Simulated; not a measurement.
Consider SrIn₂.

Space group P6_3/mmc. The cell comes from a database of computed structures, not from a measurement.

Input file:

```
crystal:
  lattice:
    - [5.0444498875, 0.0, 0.0]
    - [-2.5222249437, 4.3686217507, 0.0]
    - [0.0, 0.0, 8.11531053]
  atoms:
    - { symbol: Sr, position: [0.0, 0.0, 0.75] }
    - { symbol: Sr, position: [0.0, 0.0, 0.25] }
    - { symbol: In, position: [0.33333333, 0.66666667, 0.95348838] }
    - { symbol: In, position: [0.66666667, 0.33333333, 0.45348838] }
    - { symbol: In, position: [0.33333333, 0.66666667, 0.54651162] }
    - { symbol: In, position: [0.66666667, 0.33333333, 0.04651162] }
basis:
  ecutwfc: 420
  fft_grid_basis: typed
kpoints:
  mp_grid: { grid: [9, 9, 4] }
hamiltonian:
  xc: pbe
scf:
  occupations: { method: gaussian, width: 0.05 }
output:
  forces: true
  stress: true
  eigenvalues: true
  bader: true
  write_density: true
  volumetric_format: npy
  elf: true
```

Run with:

```sh
dft run input.yaml --threads 2 --pin off --max-ram 4096MiB --backend cpu --events-out ev --progress --plain --runs-dir out
```

The picture shows the conventional cell (a = 5.04 Å, b = 5.04 Å, c = 8.12 Å, α = 90.00°, β = 90.00°, γ = 120.00°).

Theory: DFT PBE, scalar-relativistic, plane waves, PAW.

**Predict the deformation density (crystal less neutral atoms): where will charge gather?**

In–In (3.01 Å): Δρ is +0.05 e/Å³ at the midpoint.
- In–Sr (3.35 Å): Δρ is about zero at the midpoint.
- Over the whole cell, outside the masked cores, the largest gain, 0.05 e/Å³, lies 1.5 Å from an indium nucleus, and the largest loss lies at the edge of the masked core of In.
- In all about 0.19 e an atom is rearranged against the free atoms.
- Bader charges: Sr +1.24 and In −0.62 e. Among metals such charges hang on how the charge between the atoms is shared out.

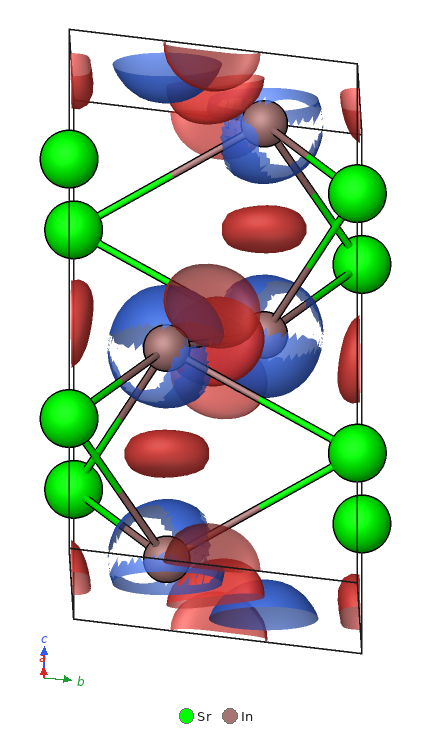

Computed deformation density: red surfaces at +0.03 and blue ones at −0.03 e/Å³, in the conventional cell seen at an oblique angle (the regions close to the nuclei are left out).

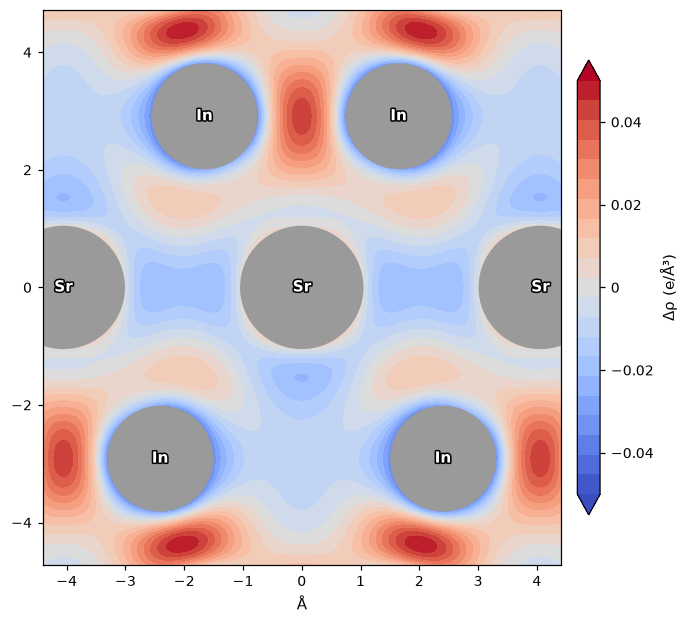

Computed deformation density: a map on the (110) plane of the conventional cell, with grey discs over the atomic cores.

Cores are masked to 1.0 Å (Sr) and 0.9 Å (In).

Core electrons are frozen (PAW), so the fields are smoothed inside the atomic spheres.

Time and hardware: the run behind this (6 atoms in its input) took 19 s of wall time on 2 threads of Arm Neoverse V2, with a peak memory of 0.55 GiB. The host was shared with other jobs. The program was a development build.
